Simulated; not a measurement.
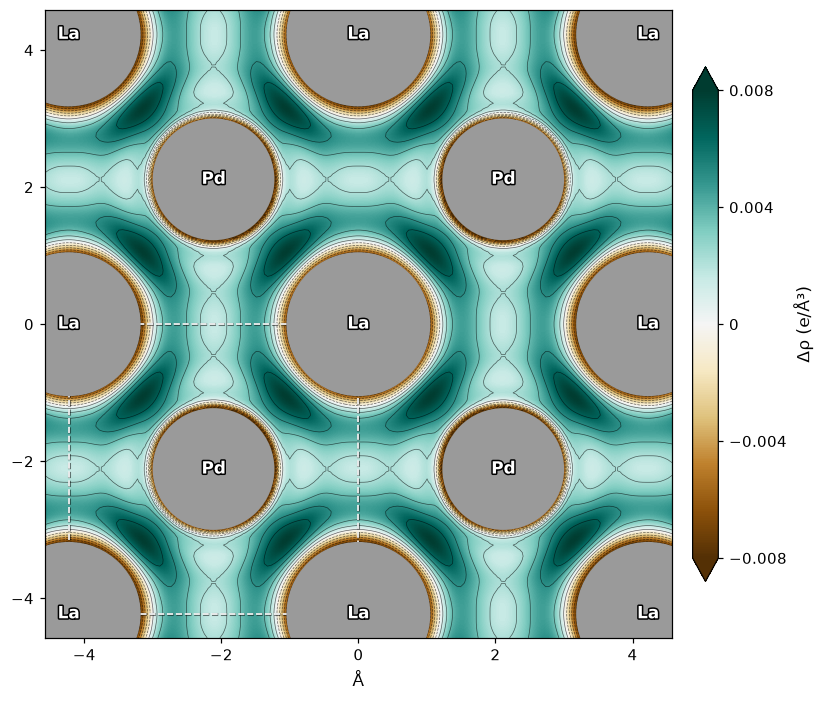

LaPd3: difference of two self-consistent densities at the same geometry, ρ(LDA) − ρ(r2SCAN), on the (010) plane of the conventional cell. Grey discs cover the cores, where the PAW densities can't be compared. Cores are masked to 1.0 Å (La) and 0.9 Å (Pd).

Space group Pm-3m.

Both runs: unnamed code, scalar-relativistic, plane waves and PAW, cutoffs of 420 and 500 eV, same k-points and PAW files (made with PBE).

Question: What differs between the two levels of theory?

Answer: Against r2SCAN, and outside the masked cores, the largest gain, 0.008 e/Å³, lies 1.5 Å from a lanthanum nucleus and 1.5 Å from a palladium one, and the largest loss lies at the edge of the masked core of Pd. Bader charges are La +1.49 and Pd −0.50 e with r2SCAN and La +1.41 and Pd −0.47 e with LDA. Among metals such charges hang on how the charge between the atoms is shared out. At this volume the pressure is −2 GPa with r2SCAN and −10 GPa with LDA.

Run times: 14 s (LDA) and 23 s (base cell), on 1 thread of Arm Neoverse V2 (shared host).
